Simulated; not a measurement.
# Ti: 6 runs along one coordinate

System: Ti (P6/mmm, 3 atoms in the cell).
Method: DFT r2SCAN, scalar-relativistic, plane waves, PAW, no spin polarisation.

The 6 runs differ only in the geometry, by a strain of the cell at fixed fractional positions. Against run 4, the strain is εzz = η. The structure derives from a Materials Project entry.

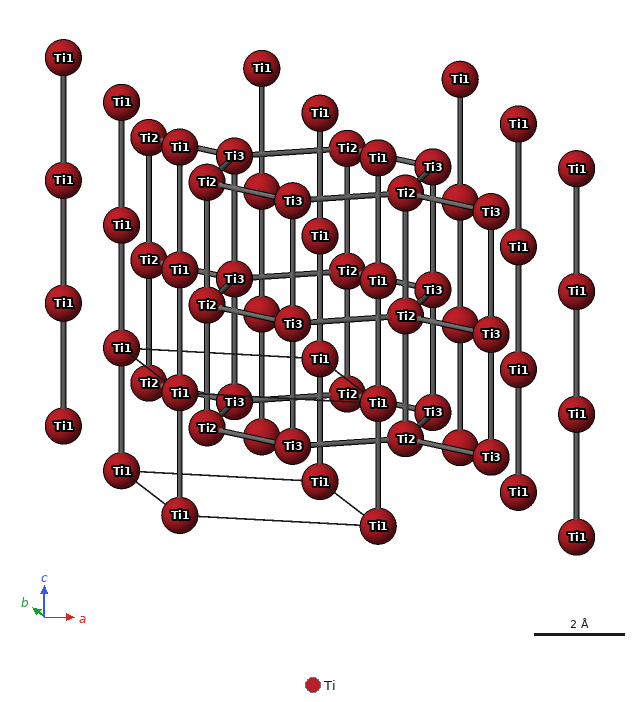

Figure 1. The structure of run 4 (ball-and-stick view of the cell of the calculation, repeated 2 × 2 × 3, seen slightly off an axis; atoms are numbered from 1 in the order of the input). An atom can appear more than once, as a periodic image.

**Input of run 4**
```yaml
crystal:
  lattice:
    - [4.5680217014, 0.0, 0.0]
    - [-2.2840108507, 3.9560228385, 0.0]
    - [0.0, 0.0, 2.8245629376]
  atoms:
    - { symbol: Ti, position: [0.0, 0.0, 0.0] }
    - { symbol: Ti, position: [0.3333333333, 0.6666666667, 0.5] }
    - { symbol: Ti, position: [0.6666666667, 0.3333333333, 0.5] }
basis:
  ecutwfc: 500
kpoints:
  mp_grid: { grid: [12, 12, 18] }
hamiltonian:
  xc: r2scan
scf:
  occupations: { method: gaussian, width: 0.1 }
output:
  forces: true
  stress: true
  eigenvalues: true
```

Command:
```bash
dft run input.yaml --threads 1 --pin off --max-ram 2560MiB --backend cpu --events-out ev --progress --plain --runs-dir out
```

Run 2 differs from it as follows:
```diff
-    - [0.0, 0.0, 2.8245629376]
+    - [0.0, 0.0, 2.7680716789]
```

**Results, with one run withheld**

```csv
run,strain parameter η (%),"free energy per atom, from the lowest run given (meV)",pressure (GPa)
1,−3.0000,13.63,4.06
2,−2.0000,?,?
3,−1.0000,1.45,1.28
4,0.0000,0.00,0.00
5,1.0000,1.42,−1.22
6,3.0000,12.16,−3.46
```

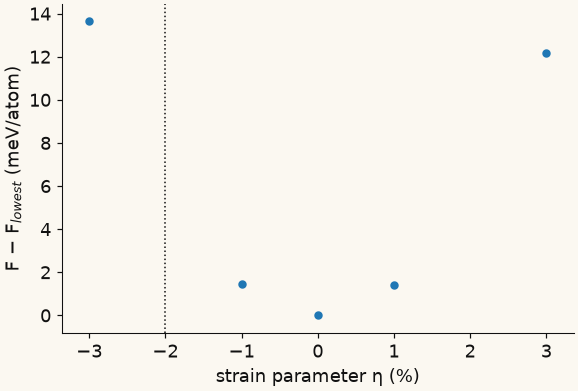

Figure 2. Free energy per atom of the runs given; the dotted line marks run 2.

Estimate the energy of run 2 from the others.

A cubic polynomial in the coordinate, fitted to the 5 runs given, misses them by under 0.01 meV per atom. With x = η − 0.0000, it reads F = 0.0015238 + 0.01375 x + 1.4326 x² − 0.02875 x³ (meV per atom). At run 2 it gives 5.93 meV per atom, and the run itself gives 5.93. The fit has its minimum at η = −0.0048 %.

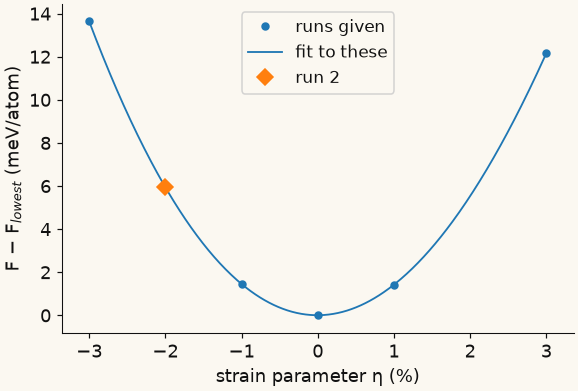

Figure 3. The fit and the withheld run.

**Output, shortened to warnings, some set-up lines, iterations and results (run 2)**
```
Basis set: ecut = 500 eV, 1289 PW (Γ), exchange–correlation on 144×144×96 points (64 copies of the dense FFT grid, shifted against one another)
Symmetry: 24 space group operations
k-points: 190 of 2592
Initial density: superposition of atomic densities (neutral atoms: chi_scale 0, normalization atom), corrected by the library's trained network
[...]
SCF iter   1: F=—  HF=-7513.082872 eV  |F-HF|=—  |Δ(HF+E_count)|=         —  Δρ=1.96e-2  dr2=1.88e-1  dr2_τ=2.91e-2  ethr=1.77e-3  ⟨swp⟩=4.1  Hψ=14712  notcnv=0
SCF iter   2: F=—  HF=-7513.151726 eV  |F-HF|=—  |Δ(HF+E_count)|=   6.89e-2  Δρ=1.02e-2  dr2=8.52e-2  dr2_τ=4.54e-3  ethr=5.23e-4  ⟨swp⟩=2.2  Hψ=9026  notcnv=0
SCF iter   3: F=—  HF=-7513.261599 eV  |F-HF|=—  |Δ(HF+E_count)|=   1.10e-1  Δρ=3.66e-2  dr2=1.45e0  dr2_τ=3.86e-2  ethr=2.37e-4  ⟨swp⟩=3.3  Hψ=8580  notcnv=0  recentre
SCF iter   4: F=—  HF=-7513.145538 eV  |F-HF|=—  |Δ(HF+E_count)|=   1.16e-1  Δρ=2.79e-3  dr2=2.08e-3  dr2_τ=3.04e-4  ethr=2.37e-4  ⟨swp⟩=2.1  Hψ=6463  notcnv=0
SCF iter   5: F=—  HF=-7513.147741 eV  |F-HF|=—  |Δ(HF+E_count)|=   2.20e-3  Δρ=2.41e-3  dr2=6.29e-3  dr2_τ=1.65e-4  ethr=5.77e-6  ⟨swp⟩=2.0  Hψ=8243  notcnv=0
SCF iter   6: F=—  HF=-7513.147377 eV  |F-HF|=—  |Δ(HF+E_count)|=   3.64e-4  Δρ=2.67e-4  dr2=1.78e-5  dr2_τ=1.75e-6  ethr=5.77e-6  ⟨swp⟩=2.0  Hψ=5160  notcnv=0
SCF iter   7: F=—  HF=-7513.147398 eV  |F-HF|=—  |Δ(HF+E_count)|=   2.05e-5  Δρ=1.88e-4  dr2=3.54e-5  dr2_τ=7.81e-7  ethr=4.95e-8  ⟨swp⟩=2.0  Hψ=7632  notcnv=0
SCF iter   8: F=—  HF=-7513.147396 eV  |F-HF|=—  |Δ(HF+E_count)|=   2.43e-6  Δρ=3.60e-5  dr2=1.45e-6  dr2_τ=3.42e-8  ethr=4.95e-8  ⟨swp⟩=2.0  Hψ=4992  notcnv=0
SCF iter   9: F=-7513.147395 eV  HF=-7513.147395 eV  |F-HF|=8.41e-9  |Δ(HF+E_count)|=   8.34e-8  Δρ=3.30e-6  dr2=1.06e-8  dr2_τ=2.19e-10  ethr=2.78e-10  ⟨swp⟩=3.1  Hψ=13935  …
SCF 1 converged in 9 iterations: F = -7513.147395 eV  dr2 = 1.06e-8
SCF converged after 9 iterations
Free energy (F): -7513.147395 eV
Harris-Foulkes:  -7513.147395 eV  (|F-HF|=8.41e-9)
Internal energy: -7513.136723 eV  (E = F + TS)
E sigma→0 (E₀):  -7513.142059 eV
Entropy (-TS):   -0.010672 eV (-3.557 meV/atom)
Fermi energy:    13.924869 eV
--- Per-component energies (eV) ---
  E_band       = -489.199690
  E_kinetic    = 820.080643
  E_local      = -2369.209750  (includes V_loc(G=0)·N_el)
  E_nonlocal   = 22.257063
  E_hartree    = 975.468180
  E_xc         = -279.480931
  E_vxc        = -399.469806  (∫ρ·V_xc dr)
  E_paw        = -3170.708913  (= ΣΔE_a)
  E_vpaw       = -541.221907  (= ΣTr[D̂ρ^β])
  E_aug_tail   = 0.000293  (compensation charges beyond the density's cutoff)
  E_vtau       = 27.426700  (kinetic-family band-sum trace: ∫τ·v_τ [+ j·A + Jᵃ·Aᵃ] dr)
  E_ewald      = -3510.782937
  E_core_change = -0.760371  (= ΣΔE_core)
  E_smearing   = -0.010672  (= −TS)
  E_closure    = -0.000000  (closes the sum)
  Σ components = -7513.147395   (vs F -7513.147395, Δ=0.00e0)
--- Forces (eV/Å), atoms counted from 1 ---
  atom   1  Ti    -0.00000000     0.00000000     0.00000000
  atom   2  Ti     0.00000000     0.00000000     0.00000000
  atom   3  Ti     0.00000000    -0.00000000     0.00000000
  max |Σ_I F_I| component: 5.55e-17 eV/Å
--- Stress (GPa, compression-positive) ---
        1.096755       0.000000       0.000000
        0.000000       1.096755       0.000000
        0.000000       0.000000       5.708139
  P = ⅓ Tr σ = 2.6339 GPa (26.339 kbar)
```

Cost: 6 timed runs behind this (r2SCAN single point; inputs of 3 atoms) took 19 to 32 s of wall time each (median 23 s), on one thread of Arm Neoverse V1 or Intel Xeon Platinum 8488C (Sapphire Rapids). The hosts were shared, and the program was a development build.
